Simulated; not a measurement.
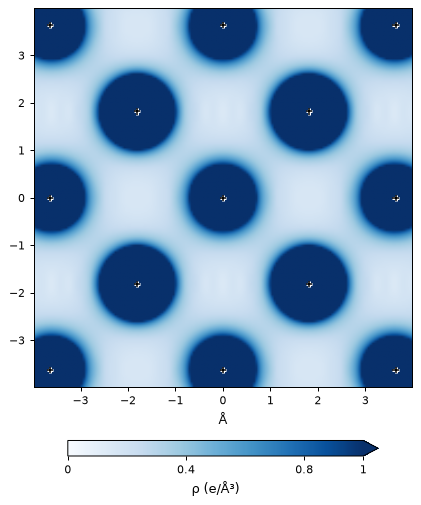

The valence electron density on a plane through atoms (crosses mark nuclei in the plane).

Computed with DFT PBEsol, scalar-relativistic, plane waves, PAW.

Candidates:
A. Sn2Pt, a = 6.46 Å, b = 6.46 Å, c = 6.46 Å, α = 90.00°, β = 90.00°, γ = 90.00°. Space group Fm-3m.
B. GaNi, a = 2.57 Å, b = 2.57 Å, c = 3.64 Å, α = 90.00°, β = 90.00°, γ = 90.00°. Space group P4/mmm; computed without spin polarisation.
C. Ti, a = 4.06 Å, b = 4.06 Å, c = 4.06 Å, α = 90.00°, β = 90.00°, γ = 90.00°. Space group Fm-3m; computed without spin polarisation.

### Which candidate gave the map?

Candidate B: GaNi on the (110) plane of the conventional cell, which holds Ga and Ni. Ga–Ni (2.57 Å): the density is about 0.3 e/Å³ at the midpoint.

Time and hardware: 3 timed runs behind this needed 25 to 36 s of wall time each, on one thread of Arm Neoverse V1 or Intel Xeon at 2.5 GHz (Skylake/Cascade Lake). The hosts were shared, and the program was a development build.
